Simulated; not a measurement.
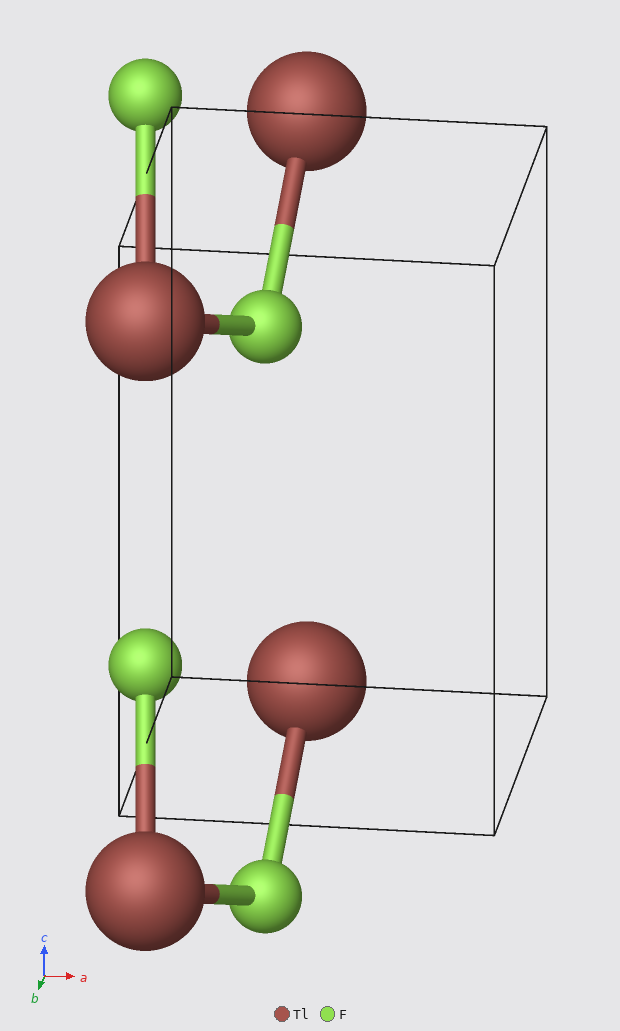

Ball-and-stick representation of a periodic structure, projected from a general direction. Lines trace the edges of the simulation cell. Finite groups of bonded atoms are drawn whole.

Here is the input:
```yaml
crystal:
  lattice:
    - [3.78283, 0.0, 0.0]
    - [0.0, 3.78283, 0.0]
    - [0.0, 0.0, 6.12312]
  atoms:
    - { symbol: Tl, position: [0.5, 0.0, 0.2539] }
    - { symbol: Tl, position: [0.0, 0.5, 0.7461] }
    - { symbol: F, position: [0.3810414425, -0.0594792787, 0.8574] }
    - { symbol: F, position: [0.0, 0.5, 0.1426] }
basis:
  ecutwfc: 500
kpoints:
  mp_grid: { grid: [6, 6, 4] }
hamiltonian:
  xc: r2scan
scf:
  occupations: { method: gaussian, width: 0.05 }
output:
  forces: true
  stress: true
  eigenvalues: true
  write_density: true
  write_potential: true
  elf: true
  volumetric_format: npy
```
Run as:
```sh
dft run input.yaml --threads 1 --pin off --max-ram 2560MiB --backend cpu --events-out ev --progress --plain --runs-dir out
```

Calculation details: DFT r2SCAN, scalar-relativistic, plane waves, PAW; wavefunction cutoff 500 eV, the zone sampled with 6×6×4 points, Gaussian smearing of 0.05 eV, no spin polarisation.

Is it conducting or gapped at this level?

An insulator at this level, with a gap of 3.19 eV on the k-mesh (the true edges may lie between mesh points, so the gap can be somewhat smaller).

What pressure does the cell stand under at this volume?

The computed pressure is 0.6 GPa (compressed: it would expand). The stress isn't hydrostatic: its largest component is 1.4 GPa in size.

Starting structure: a structure as deposited in the Crystallography Open Database. The cell was then strained or its atoms displaced on purpose. It was the input of a calculation with the program.

At this level of theory the run's own cell isn't at rest (forces up to 0.8 eV/Å), so its distances can differ from those at equilibrium, the more so the softer the solid.

Timing: the r2SCAN single point behind this (4 atoms in its input) took 46 s of wall time on one thread of Arm Neoverse V2, with a peak memory of 0.51 GiB. The host was shared, so the time is rough. The program was a development build.
